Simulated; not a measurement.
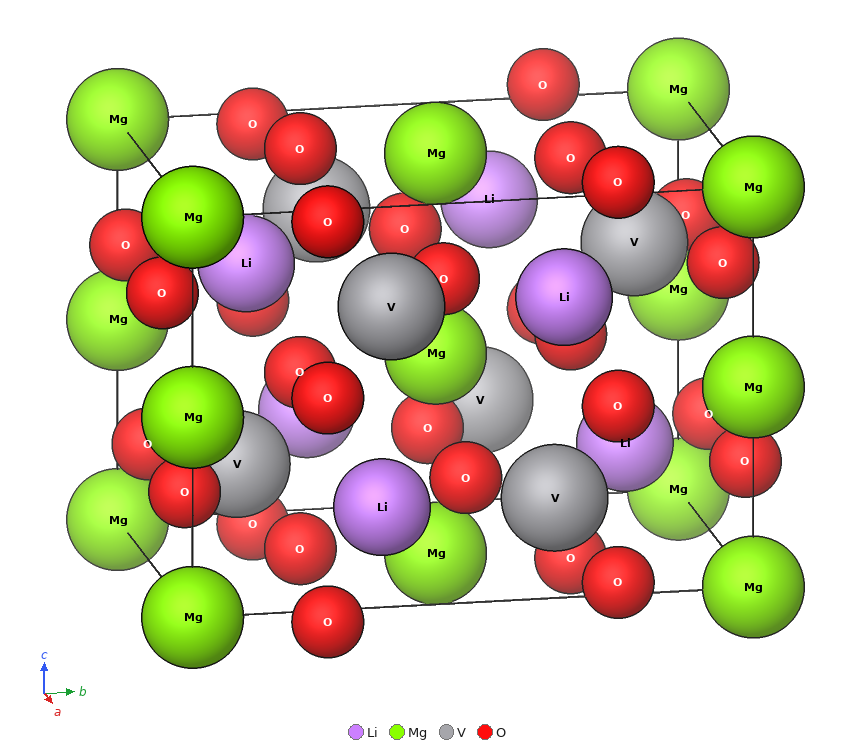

The figure gives a spheres-only picture of the atoms, viewed slightly off an axis. The lines enclose the conventional unit cell; boundary atoms appear with their images.

LiMgVO$_{4}$, space group Cmcm (No. 63), a = 5.62 Å, b = 8.57 Å, c = 6.21 Å, α = 90.00°, β = 90.00°, γ = 90.00°.

Run with DFT, r2SCAN, plane waves, PAW and these settings: a 500 eV plane-wave basis, k-points about 0.33 Å⁻¹ apart, no spin polarisation.

How large a gap does the method give, if there is one?

An insulator at this level, with a gap of 3.80 eV, indirect; the smallest direct gap is 3.96 eV.

What is the mean of the ε∞ tensor's diagonal?

ε∞ averages 3.4.

Starting structure: a structure listed in the Materials Project. Earlier steps of the study may have refined or changed the cell and positions. It went into a calculation with the program.

Time and hardware: the run behind this (14 atoms in its input) needed 85 s (wall time) on one NVIDIA H100 GPU, with 2 threads of AMD EPYC 7R13 (Zen 3). The host was shared with other jobs. The program was a development build.
